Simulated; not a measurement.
Geometry relaxation, with input and output: Zn₁₆Se₁₅ (part 3 of 3)

Continued. System: Zn₁₆Se₁₅ (defect cell, 31 atoms in the cell). Method: DFT PBE, scalar-relativistic, plane waves, PAW, no spin polarisation; cutoff 420 eV, 2×2×2 k-mesh, Gaussian smearing of 0.01 eV. The structure derives from a Materials Project entry. It belongs to a series of runs on one base structure; here: Se vacancy (site c), charge +0, atoms relaxed at the host's cell.

Trajectory as extended XYZ, continued
```
31
Lattice="-5.7318 5.7318 -5.7318 5.7318 -5.7318 -5.7318 -5.7318 -5.7318 5.7318" Properties=species:S:1:pos:R:3:forces:R:3 step=3 energy=-135159.79646
Zn   -3.0695    0.2036   -2.6623    0.0313  -0.0313  -0.0313
Zn   -2.8437   -2.8567    0.0222   -0.0122   0.0321  -0.0122
Zn   -2.8567   -5.7540    2.8437    0.0321   0.0122   0.0122
Zn   -5.5282    2.6623   -2.6623   -0.0313   0.0313  -0.0313
Zn   -2.8437    2.8881   -5.7226   -0.0122  -0.0122   0.0321
Zn   -5.5282    0.2036   -0.2036   -0.0313  -0.0313   0.0313
Zn   -5.7410   -2.8437    2.8437   -0.0321  -0.0122   0.0122
Zn    2.8881   -5.7540   -2.8751   -0.0122   0.0122  -0.0321
Zn   -5.7410   -5.7540   -5.7095   -0.0321   0.0122  -0.0122
Zn   -2.8567   -2.8437   -5.7095    0.0321  -0.0122  -0.0122
Zn   -2.8437   -5.7410   -2.8881   -0.0122  -0.0321   0.0122
Zn   -0.0222   -2.8437   -2.8751    0.0122  -0.0122  -0.0321
Zn    2.6623   -3.0695   -5.9354    0.0313   0.0313   0.0313
Zn   -0.0222   -5.7540    0.0092    0.0122   0.0122   0.0321
Zn   -5.7540   -2.8567   -2.8881    0.0122   0.0321   0.0122
Zn   -0.0222   -0.0092   -5.7095    0.0122  -0.0321  -0.0122
Se   -4.3143   -1.3819    1.3819    0.0640   0.0267  -0.0267
Se   -4.2988   -4.2988    4.2988    0.0000   0.0000   0.0000
Se   -1.3819   -1.4840   -7.1802    0.0267  -0.0267   0.0640
Se   -4.3143    4.2478   -4.2478    0.0640  -0.0267   0.0267
Se   -1.3819   -4.3143   -4.3499    0.0267   0.0640  -0.0267
Se   -1.4840   -7.2157   -1.4174   -0.0267  -0.0267  -0.0640
Se    1.4329   -4.2988   -1.4329    0.0000   0.0000   0.0000
Se    4.2478   -4.2833   -4.3499   -0.0267  -0.0640  -0.0267
Se   -4.2833   -1.3819   -4.2478   -0.0640   0.0267   0.0267
Se   -4.2988   -4.2988   -1.4329    0.0000   0.0000   0.0000
Se   -1.4840   -1.3819   -1.4484   -0.0267   0.0267   0.0640
Se    1.4484   -1.4840   -4.3499   -0.0640  -0.0267  -0.0267
Se   -1.3819   -4.2833    1.4840    0.0267  -0.0640   0.0267
Se   -7.1137   -1.3819   -1.4174    0.0267   0.0267  -0.0640
Se   -1.4840    1.4174   -4.2478   -0.0267   0.0640   0.0267
31
Lattice="-5.7318 5.7318 -5.7318 5.7318 -5.7318 -5.7318 -5.7318 -5.7318 5.7318" Properties=species:S:1:pos:R:3:forces:R:3 step=5 energy=-135159.80233
Zn   -3.0556    0.1897   -2.6762   -0.0005   0.0005   0.0005
Zn   -2.8439   -2.8581    0.0220   -0.0010   0.0010  -0.0010
Zn   -2.8581   -5.7537    2.8439    0.0010   0.0010   0.0010
Zn   -5.5421    2.6762   -2.6762    0.0005  -0.0005   0.0005
Zn   -2.8439    2.8878   -5.7240   -0.0010  -0.0010   0.0010
Zn   -5.5421    0.1897   -0.1897    0.0005   0.0005  -0.0005
Zn   -5.7396   -2.8439    2.8439   -0.0010  -0.0010   0.0010
Zn    2.8878   -5.7537   -2.8737   -0.0010   0.0010  -0.0010
Zn   -5.7396   -5.7537   -5.7098   -0.0010   0.0010  -0.0010
Zn   -2.8581   -2.8439   -5.7098    0.0010  -0.0010  -0.0010
Zn   -2.8439   -5.7396   -2.8878   -0.0010  -0.0010   0.0010
Zn   -0.0220   -2.8439   -2.8737    0.0010  -0.0010  -0.0010
Zn    2.6762   -3.0556   -5.9215   -0.0005  -0.0005  -0.0005
Zn   -0.0220   -5.7537    0.0078    0.0010   0.0010   0.0010
Zn   -5.7537   -2.8581   -2.8878    0.0010   0.0010   0.0010
Zn   -0.0220   -0.0078   -5.7098    0.0010  -0.0010  -0.0010
Se   -4.3049   -1.3823    1.3823    0.0010  -0.0005   0.0005
Se   -4.2988   -4.2988    4.2988    0.0000   0.0000   0.0000
Se   -1.3823   -1.4836   -7.1708   -0.0005   0.0005   0.0010
Se   -4.3049    4.2482   -4.2482    0.0010   0.0005  -0.0005
Se   -1.3823   -4.3049   -4.3494   -0.0005   0.0010   0.0005
Se   -1.4836   -7.2153   -1.4268    0.0005   0.0005  -0.0010
Se    1.4329   -4.2988   -1.4329    0.0000   0.0000   0.0000
Se    4.2482   -4.2927   -4.3494    0.0005  -0.0010   0.0005
Se   -4.2927   -1.3823   -4.2482   -0.0010  -0.0005  -0.0005
Se   -4.2988   -4.2988   -1.4329    0.0000   0.0000   0.0000
Se   -1.4836   -1.3823   -1.4390    0.0005  -0.0005   0.0010
Se    1.4390   -1.4836   -4.3494   -0.0010   0.0005   0.0005
Se   -1.3823   -4.2927    1.4836   -0.0005  -0.0010  -0.0005
Se   -7.1141   -1.3823   -1.4268   -0.0005  -0.0005  -0.0010
Se   -1.4836    1.4268   -4.2482    0.0005   0.0010  -0.0005
```

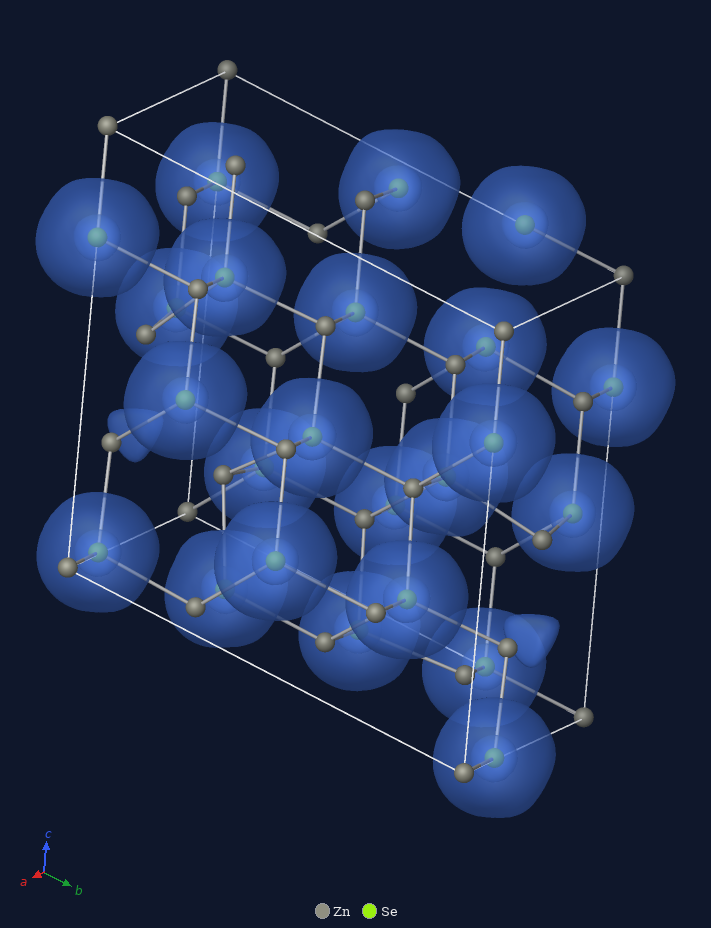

*Isosurface of the electron localisation function at 0.6 (blue), seen slightly off an axis. Core shells and regions of very low density are left out. Sticks mark near contacts. The outline is the calculation cell.*

Values along some short contacts: Zn–Se (2.48 Å): the ELF is about 0.60 at the midpoint. Zn–Se (2.54 Å): the ELF is about 0.60 at the midpoint. In a PAW calculation such maps are meaningful between the atoms, not at the nuclei.

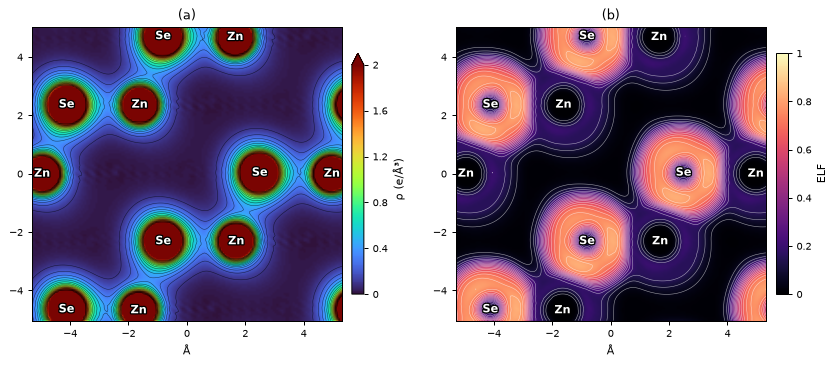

*(a) valence electron density; (b) electron localisation function on the (101̄) plane of the calculation cell.*

Atoms in the plane: Zn and Se. Zn–Se (2.48 Å): ρ is about 0.45 e/Å³ halfway, with its minimum of 0.39 e/Å³ about 1.1 Å from Zn; the ELF is about 0.60 at the midpoint. The density dies away to nearly zero in the voids.

The run was set up as follows.

The input
```yaml
crystal:
  lattice:
    - [-5.7317611754, 5.7317611754, -5.7317611754]
    - [5.7317611754, -5.7317611754, -5.7317611754]
    - [-5.7317611754, -5.7317611754, 5.7317611754]
  atoms:
    - { symbol: Zn, position: [0.5, 0.25, 0.25] }
    - { symbol: Zn, position: [0.25, 0.25, 0.5] }
    - { symbol: Zn, position: [0.0, 0.25, 0.75] }
    - { symbol: Zn, position: [0.75, 0.0, 0.25] }
    - { symbol: Zn, position: [0.75, 0.25, 0.0] }
    - { symbol: Zn, position: [0.5, 0.0, 0.5] }
    - { symbol: Zn, position: [0.25, 0.0, 0.75] }
    - { symbol: Zn, position: [0.0, 0.75, 0.25] }
    - { symbol: Zn, position: [1.0, 1.0, 1.0] }
    - { symbol: Zn, position: [0.75, 0.75, 0.5] }
    - { symbol: Zn, position: [0.5, 0.75, 0.75] }
    - { symbol: Zn, position: [0.25, 0.5, 0.25] }
    - { symbol: Zn, position: [0.25, 0.75, 0.0] }
    - { symbol: Zn, position: [0.0, 0.5, 0.5] }
    - { symbol: Zn, position: [0.75, 0.5, 0.75] }
    - { symbol: Zn, position: [0.5, 0.5, 0.0] }
    - { symbol: Se, position: [0.25, 0.0, 0.5] }
    - { symbol: Se, position: [0.0, 0.0, 0.75] }
    - { symbol: Se, position: [0.75, 0.75, 0.25] }
    - { symbol: Se, position: [0.75, 0.0, 0.0] }
    - { symbol: Se, position: [0.5, 0.75, 0.5] }
    - { symbol: Se, position: [0.25, 0.75, 0.75] }
    - { symbol: Se, position: [0.0, 0.5, 0.25] }
    - { symbol: Se, position: [0.0, 0.75, 0.0] }
    - { symbol: Se, position: [0.75, 0.5, 0.5] }
    - { symbol: Se, position: [0.5, 0.5, 0.75] }
    - { symbol: Se, position: [0.25, 0.25, 0.25] }
    - { symbol: Se, position: [0.25, 0.5, 0.0] }
    - { symbol: Se, position: [0.0, 0.25, 0.5] }
    - { symbol: Se, position: [0.75, 0.25, 0.75] }
    - { symbol: Se, position: [0.5, 0.25, 0.0] }
  host:
    lattice:
      - [0.0, 2.8658805877, 2.8658805877]
      - [2.8658805877, 0.0, 2.8658805877]
      - [2.8658805877, 2.8658805877, 0.0]
    atoms:
      - { symbol: Zn, position: [0.0, 0.0, 0.0] }
      - { symbol: Se, position: [0.75, 0.75, 0.75] }
basis:
  ecutwfc: 420
  xc_grid: 2
kpoints:
  mp_grid: { grid: [2, 2, 2], shift: [0.5, 0.5, 0.5] }
hamiltonian:
  xc: pbe
scf:
  occupations: { method: gaussian, width: 0.01 }
output:
  forces: true
  stress: false
  eigenvalues: true
  charged_corrections:
    defect_position: [0.5, 0.0, 0.25]
    epsilon: [[10.789, 0.0, 0.0], [0.0, 10.789, 0.0], [0.0, 0.0, 10.789]]
  write_density: true
  write_potential: true
  elf: true
  volumetric_format: npy
relax:
  adjacent_minimum: "off"
  f_tol: 0.025
  max_steps: 45
```

Command:
```bash
dft run input.yaml --threads 4 --pin off --max-ram 10240MiB --backend cpu --events-out ev --progress --plain --runs-dir out
```

Results in brief

- outcome: converged
- electrons treated: 432
- free energy: −135159.8023 eV
- Fermi energy: 6.860 eV
- gap on the k-point mesh: 1.63 eV
- final volume: 753.22 Å³
- largest force (length of the vector) at the end: 0.002 eV/Å
- hardware: 4 threads of Intel Xeon @ 2.50GHz (Skylake/Cascade Lake), 189 GiB of memory available, shared host
- wall time: 2.9 min (CPU time 11 min)
- peak memory: 2.2 GiB
